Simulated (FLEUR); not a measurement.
## Energy of NaCl along an even scaling of the cell

System: NaCl (Pm-3m, 2 atoms in the cell).
Method: Kohn-Sham DFT of a periodic cell, LDA, all-electron, no spin polarisation (FLEUR MaX-R8.1 (later development tree)).

The 5 runs differ only in the geometry, by an even scaling of the cell at fixed fractional positions. The structure derives from a Materials Project entry.

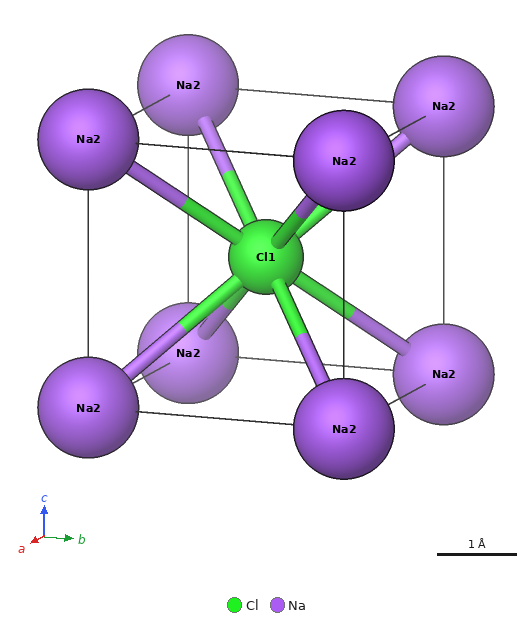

Figure 1. The structure of run 3 (ball-and-stick view of the cell of the calculation, seen slightly off an axis; atoms are numbered from 1 in the order of the input). An atom can appear more than once, as a periodic image.

### Input of run 3
```
<?xml version="1.0" encoding="UTF-8" standalone="no"?>
<fleurInput fleurInputVersion="0.39">
   <comment>
      NaCl                                                                                                
   </comment>
   <calculationSetup>
      <cutoffs Kmax="4.1" Gmax="12.7" GmaxXC="12.7" numbands="0"/>
      <scfLoop itmax="60" minDistance="0.00001" maxIterBroyd="15" imix="Anderson" alpha="0.05" precondParam="0.0" spinf="2.0" sdNocoIR="T"/>
      <coreElectrons ctail="T" frcor="F" kcrel="0" coretail_lmax="0"/>
      <xcFunctional name="vwn" relativisticCorrections="F"/>
      <magnetism jspins="1"/>
      <soc l_soc="F" theta="0.0" phi="0.0" spav="F"/>
      <expertModes spex="0" secvar="F"/>
      <geometryOptimization l_f="F" forcealpha="1.0" forcemix="BFGS" epsdisp="0.00001" epsforce="0.00001"/>
      <ldaU l_linMix="F" mixParam="0.05" spinf="1.0"/>
   </calculationSetup>
   <cell>
      <bzIntegration valenceElectrons="16.0" mode="hist" fermiSmearingEnergy="0.00183747">
         <kPointListSelection listName="default-1"/>
         <!-- k-points included here -->
         <xi:include xmlns:xi="http://www.w3.org/2001/XInclude" href="kpts.xml"> </xi:include>
      </bzIntegration>
      <!-- symmetry operations included here -->
      <xi:include xmlns:xi="http://www.w3.org/2001/XInclude" href="sym.xml"> </xi:include>
      <bulkLattice scale="1.0000000000">
         <bravaisMatrix>
            <row-1>    6.6181799363128739     0.0000000000000000     0.0000000000000000</row-1>
            <row-2>    0.0000000000000000     6.6181799363128739     0.0000000000000000</row-2>
            <row-3>    0.0000000000000000     0.0000000000000000     6.6181799363128739</row-3>
         </bravaisMatrix>
      </bulkLattice>
   </cell>
   <atomSpecies>
      <species name="Chlorine (Cl)" element="Cl" atomicNumber="17">
         <mtSphere radius="2.57" gridPoints="877" logIncrement="0.014"/>
         <atomicCutoffs lmax="10" lnonsphr="10"/>
         <electronConfig flipSpins="F">
            <coreConfig>(1s1/2) (2s1/2) (2p1/2) (2p3/2)</coreConfig>
            <valenceConfig>(3s1/2) (3p1/2) (3p3/2)</valenceConfig>
            <stateOccupation state="(3p1/2)" spinUp="0.833333" spinDown="0.833333"/>
            <stateOccupation state="(3p3/2)" spinUp="1.666667" spinDown="1.666667"/>
         </electronConfig>
         <energyParameters s="3" p="3" d="3" f="4"/>
         <lo type="SCLO" l="0" n="3" eDeriv="2"/>
         <lo type="SCLO" l="1" n="3" eDeriv="2"/>
         <lo type="SCLO" l="2" n="3" eDeriv="2"/>
         <lo type="SCLO" l="3" n="4" eDeriv="2"/>
      </species>
      <species name="Sodium (Na)" element="Na" atomicNumber="11">
         <mtSphere radius="2.57" gridPoints="877" logIncrement="0.013"/>
         <atomicCutoffs lmax="10" lnonsphr="10"/>
         <electronConfig flipSpins="F">
            <coreConfig>(1s1/2)</coreConfig>
            <valenceConfig>(2s1/2) (2p1/2) (2p3/2) (3s1/2)</valenceConfig>
            <stateOccupation state="(3s1/2)" spinUp="0.500000" spinDown="0.500000"/>
         </electronConfig>
         <energyParameters s="3" p="2" d="3" f="4"/>
         <lo type="SCLO" l="0" n="2" eDeriv="0"/>
         <lo type="HELO" l="1" n="3" eDeriv="0"/>
         <lo type="HELO" l="1" n="3" eDeriv="1"/>
         <lo type="SCLO" l="2" n="3" eDeriv="2"/>
         <lo type="SCLO" l="3" n="4" eDeriv="2"/>
      </species>
   </atomSpecies>
   <atomGroups>
      <atomGroup species="Chlorine (Cl)">
         <relPos label="                   1">1.000/2.000 1.000/2.000 1.000/2.000</relPos>
         <force calculate="T" relaxXYZ="TTT"/>
      </atomGroup>
      <atomGroup species="Sodium (Na)">
         <relPos label="                   2">.0000000000 .0000000000 .0000000000</relPos>
         <force calculate="T" relaxXYZ="TTT"/>
      </atomGroup>
   </atomGroups>
   <output dos="F" band="F" slice="F">
      <checks vchk="F" cdinf="F"/>
      <bandDOS minEnergy="-.5*Htr" maxEnergy="0.5*Htr" sigma="0.015" storeEVData="T"/>
      <vacuumDOS vacdos="F" integ="F" star="F" nstars="0" locx1="0.0" locy1="0.0" locx2="0.0" locy2="0.0" nstm="0" tworkf="0.0"/>
      <unfoldingBand unfoldBand="F" supercellX="1" supercellY="1" supercellZ="1"/>
      <plotting iplot="0" polar="F">
         <plot TwoD="T" vec1="  1.0  0.0  0.0" vec2="  0.0  1.0  0.0" vec3="  0.0  0.0  1.0" zero="  0.0  0.0  0.0" file="plot"/>
      </plotting>
      <chargeDensitySlicing numkpt="0" minEigenval="0.0" maxEigenval="0.0" nnne="0" pallst="F"/>
      <specialOutput eonly="F"/>
      <moessbauerParams electricFieldGradient="T" isomerShift="T" coreHyperfine="T" valenceHyperfine="T"/>
      <magneticCircularDichroism mcd="F" energyLo="-10.0" energyUp="0.0"/>
   </output>
  <!-- We include the file relax.xml here to enable relaxations (see documentation) -->
  <xi:include xmlns:xi="http://www.w3.org/2001/XInclude" href="relax.xml"> <xi:fallback/> </xi:include>
</fleurInput>
```

Command:
```bash
inpgen -f crystal.txt -profile fastHighL; fleur_MPI
```

Run 2 has the same physical settings and fractional positions; its lattice vectors (Å) are:
```
   3.454857    0.000000    0.000000
   0.000000    3.454857    0.000000
   0.000000    0.000000    3.454857
```

### Results, with one run withheld

```csv
run,volume per atom (Å³),"free energy per atom, from the lowest run given (meV)",gap on the mesh (eV)
1,20.189,0.00,3.81
2,20.619,?,?
3,21.478,19.63,3.61
4,22.337,38.13,3.49
5,22.766,48.62,3.43
```

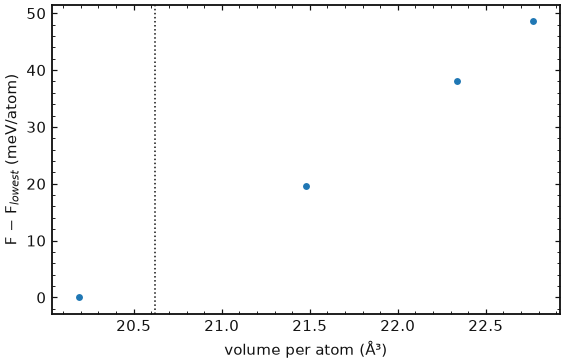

Figure 2. Free energy per atom of the runs given; the dotted line marks run 2.

Estimate the energy of run 2 from the others.

A quadratic polynomial in V^(−2/3) (the Birch–Murnaghan form), fitted to the 4 runs given, misses them by at most 0.01 meV per atom. With x = V^(−2/3) − 0.12872 Å⁻², it reads F = 23.109 − 5107.5 x + 2.1964e+05 x² (meV per atom). At run 2 it gives 5.30 meV per atom, and the run itself gives 5.26. The fit has no minimum inside this range. The gap on the mesh goes, without turning, from 3.81 eV in run 1 to 3.43 eV in run 5; run 2 has 3.74 eV. These are gaps of this functional on this mesh, which can miss the band edges; they aren't the measured gap.

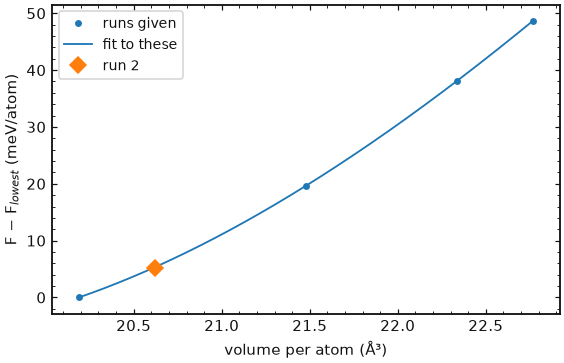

Figure 3. The fit and the withheld run.

### Output (run 2)
```
Welcome to FLEUR        (www.flapw.de)
      MaX-Release 8.1          (www.max-centre.eu)

 ========== k-point set info ==========
 Selected k-point list: default-1
 k-point list type: mesh
 8 x 8 x 8
 Number of k points: 35

 ------------Calculation Setup---------------------------
 Number of MPI-tasks      :            1
 Number of PE/node        :            1
 Number of OMP-threads    :            1
 Most efficient MPI parallelization for:
           1           5           7          35
 Additional eigenvalue parallelization possible
 Number of basis functions:          411
 Approximate size of matrices (H+S) per k-point:         0.003 GB
 --------------------------------------------------------

 Iteration:     1   Distance:       4.72357582 me/bohr^3

 Iteration:     2   Distance:       4.19781652 me/bohr^3

 Iteration:     3   Distance:       1.74553441 me/bohr^3

 Iteration:     4   Distance:       0.75564920 me/bohr^3

 Iteration:     5   Distance:       0.34968990 me/bohr^3

 Iteration:     6   Distance:       0.07623114 me/bohr^3

 Iteration:     7   Distance:       0.04076243 me/bohr^3

 Iteration:     8   Distance:       0.02430255 me/bohr^3

 Iteration:     9   Distance:       0.00336349 me/bohr^3

 Iteration:    10   Distance:       0.00196919 me/bohr^3

 Iteration:    11   Distance:       0.00003523 me/bohr^3

 Iteration:    12   Distance:       0.00008052 me/bohr^3

 Iteration:    13   Distance:       0.00000207 me/bohr^3

 ********************************************************************
 Run finished successfully
 Stop message:
   all done
 ********************************************************************
```

Run times: 5 timed runs behind this (LDA equation of state; inputs of 2 atoms) needed 55 to 64 s of wall time each (median 62 s), on one thread of Intel Xeon at 2.5 GHz (Skylake/Cascade Lake). The hosts were shared with other jobs, which can slow a run.
